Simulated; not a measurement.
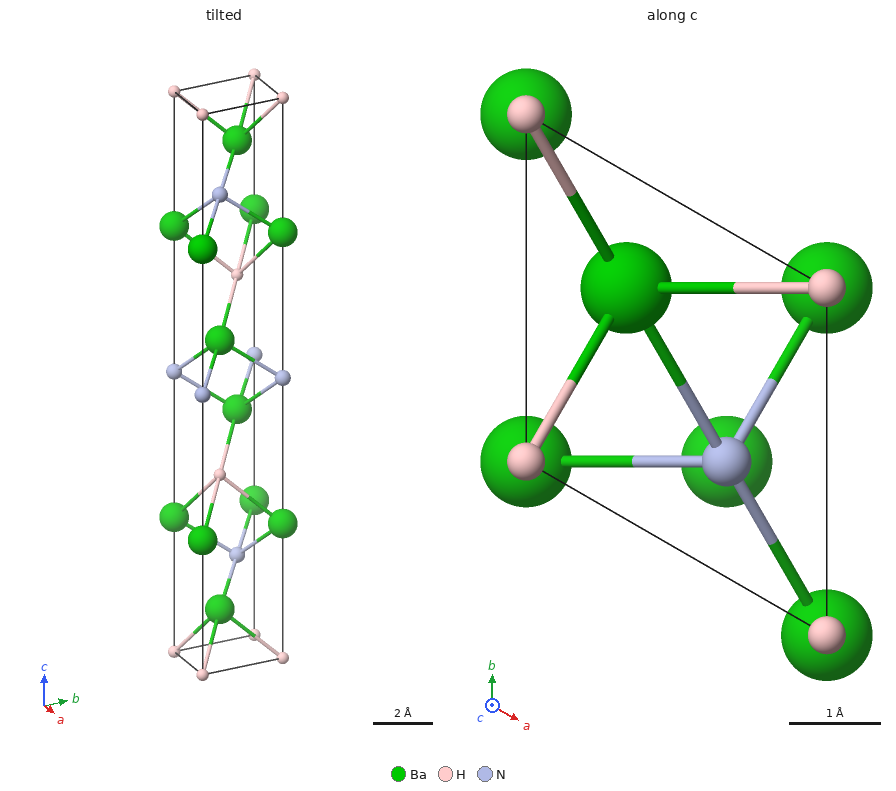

Shown here is a ball-and-stick view of the crystal, taken slightly off an axis and along the c axis. Atoms at the boundary of the conventional unit cell (the box) are drawn once for each face, edge or corner they touch.

### Which compound is drawn?

Ba2HN. The cell holds 6 Ba, 3 H, 3 N, counting shared atoms by their share.

### Identify the Bravais lattice.

Rhombohedral (trigonal R) lattice; the crystal system is trigonal.

### Identify the space group.

R-3m (No. 166), with Ba on 6c, H on 3a and N on 3b.

### What is the topology of the bonding, in broad terms?

The bonds build a three-dimensional framework.

The structure comes from a measured structure from the Crystallography Open Database. The cell was then strained or its atoms displaced on purpose. It was run through an electronic-structure code as a DFT input.

At this level of theory the cell isn't at rest (compressed, at 7 GPa and force components up to 0.8 eV/Å), so its distances can differ from those at equilibrium, the more so the softer the solid.

Timing: the PBEsol single point behind this (4 atoms in its input) took 7.5 s of wall time on one thread (processor not recorded). The command was `dft run input.yaml --threads 1 --pin off --max-ram 1228MiB --backend cpu --events-out ev --progress --plain --runs-dir out`. The program was a development build.
